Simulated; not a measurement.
Ni. A set of calculations on one system.

Space group Fm-3m; spin-polarised. Net moment 0.6 μB in the 1-atom cell of the calculation; not all magnetic orders were tried.

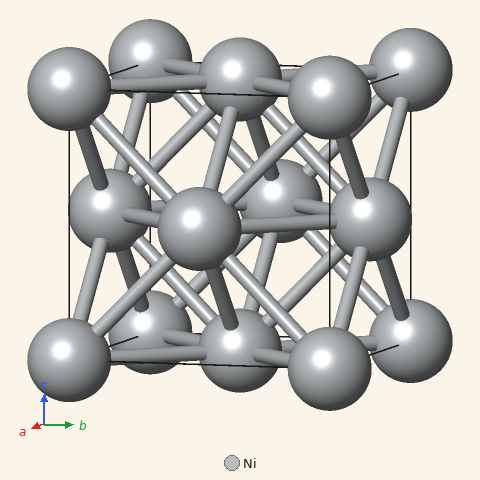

The conventional cell.

```
Ni
1.0
     3.52387    0.00000    0.00000
     0.00000    3.52387    0.00000
     0.00000    0.00000    3.52387
Ni
4
Direct
  0.00000 0.00000 0.00000
  0.50000 0.50000 0.00000
  0.50000 0.00000 0.50000
  0.00000 0.50000 0.50000
```

All numbers below come from an electronic-structure code, DFT PBE, scalar-relativistic, plane waves, PAW.

Core electrons are frozen (PAW), so the maps are meaningful between the atoms, not at the nuclei.

### 1. Bonding charge

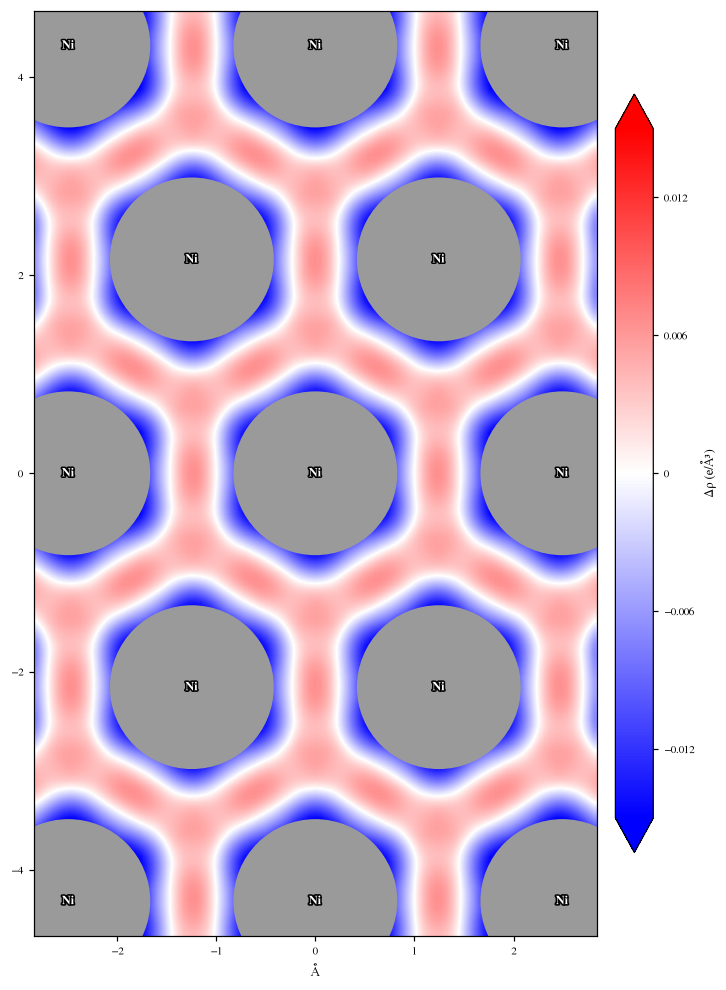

Bonding charge density, ρ(crystal) − Σ ρ(neutral atoms): a map on the (111) plane of the conventional cell, with grey discs over the atomic cores. Cores are masked to 0.8 Å (Ni).

Read the map: where is density gained and where lost?

Answer. Ni–Ni (2.49 Å): Δρ is +0.007 e/Å³ at the midpoint. Over the whole cell, outside the masked cores, the largest gain, 0.012 e/Å³, lies 1.5 Å from a nickel nucleus, and the largest loss lies at the edge of the masked core of Ni. In all about 0.07 e an atom is rearranged against the free atoms.

### 2. States by energy

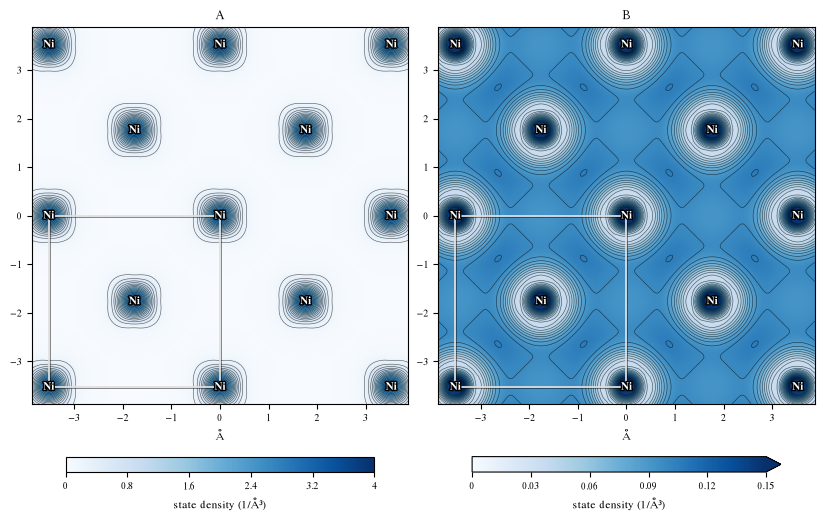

Ni: densities of the states in two energy windows, on the (010) plane of the conventional cell.

The windows, about the Fermi level, are −9.2 to −6.1 eV and 0.0 to +1.2 eV. Which panel shows which?

Answer. Panel A: 0.0 to +1.2 eV, the empty states just over the Fermi level, mainly Ni 3d (90 %) and Ni 4s (10 %).
Panel B: −9.2 to −6.1 eV, the lower third of the occupied valence band, mainly Ni 4s (95 %).
The characters are Löwdin shares on a minimal set of atomic orbitals.

### 3. Change of volume

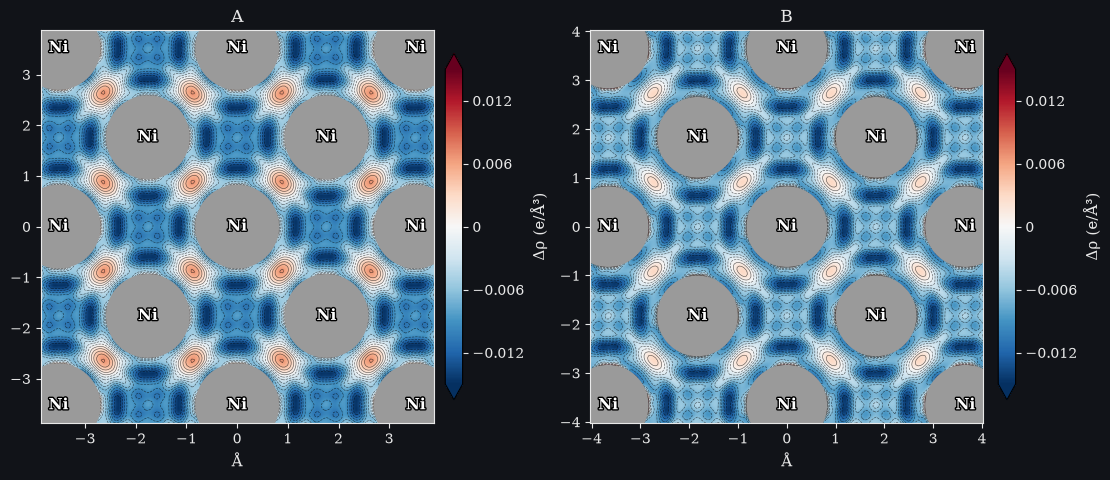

Ni: deformation density on the (010) plane of the conventional cell at two volumes, with the same fractional coordinates and one colour scale. Grey discs cover the cores.

How do the two volumes compare, and how does the bonding charge respond?

Answer. B is the larger cell: B has 112 % of the volume of A. From A to B, Ni–Ni goes from 2.49 to 2.59 Å, and Δρ at its midpoint from +0.007 to about zero e/Å³. The pressure is −1 GPa in A and −17 GPa in B. The rearranged charge is 0.07 e an atom in A and 0.08 e in B. The net moment is 0.60 μB a cell in A and 0.70 μB in B.

### 4. Putting it together

The two pressures give a mean stiffness −ΔP/Δln V of about 143 GPa over this range, with the atoms held at their fractional positions.

Run times: 3 timed runs behind this took 2.9 to 7.1 s of wall time each, on 2 threads of Intel Xeon Platinum 8259CL (Skylake/Cascade Lake). Launch command: `dft run input.yaml --threads 2 --pin off --max-ram 4096MiB --backend cpu --events-out ev --progress --plain --runs-dir out`. The hosts were shared, so the times are rough. The program was a development build.
